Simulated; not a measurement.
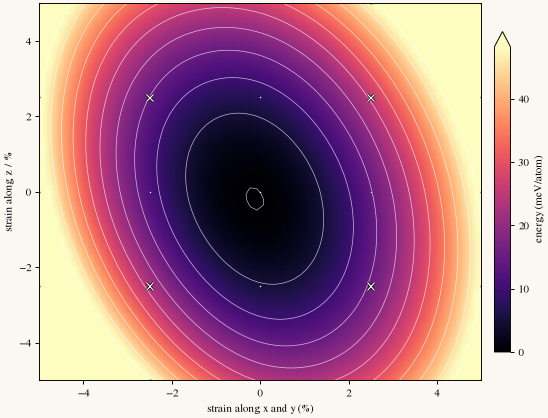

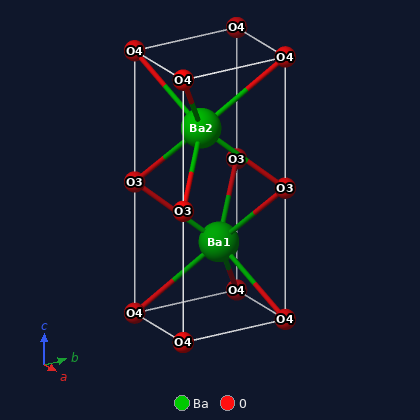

Energy landscape of BaO (P6_3/mmc, No. 194; 4 atoms in the cell). The cell is strained homogeneously, by one strain along x and y and another along z, with fractional coordinates fixed (x along [1 0 0], z along [0 0 1] of the conventional cell). The first coordinate is: strain along x and y; the second: strain along z. The scan uses a 5 × 5 grid. At 4 points there is no value. Points are written as (first, second). All energies are given in meV/atom relative to the lowest grid point. The reference cell is the one listed in the database, not relaxed at this level. All numbers below come from DFT PBE, scalar-relativistic, plane waves, PAW. Settings: cutoff 420 eV, k-mesh 9×9×4 in the order of the run's cell vectors, gaussian smearing 0.05 eV, no spin polarisation.

In the figure: a smooth colour map with a few white contour lines, crosses at grid points without a value, dots at the grid points, one colour for all values above the top of the scale. Between grid points the surface is interpolated. The second picture is the structure at the lowest point

**Where are the wells?**

The lowest grid point is at (0.0 %, 0.0 %). No other kind of well shows on this grid. The highest grid point, (−5.0 %, −5.0 %), lies 110 meV/atom above the lowest. Round the minimum the valley is somewhat tilted: raising strain along x and y shifts the best value of strain along z downwards (coupling k₁₂/√(k₁₁k₂₂) about 0.3). The gap on the k-mesh is 2.6 eV at the lowest point and runs from 2.2 to 2.6 eV over the map.

Grid values (meV/atom):

```csv
"strain along z ↓, strain along x and y →",−5.0,−2.5,0.0,2.5,5.0
5.0,63,31,28,48,89
2.5,52,–,8,–,65
0.0,55,12,0,15,52
−2.5,75,–,5,–,50
−5.0,110,50,25,30,60
```
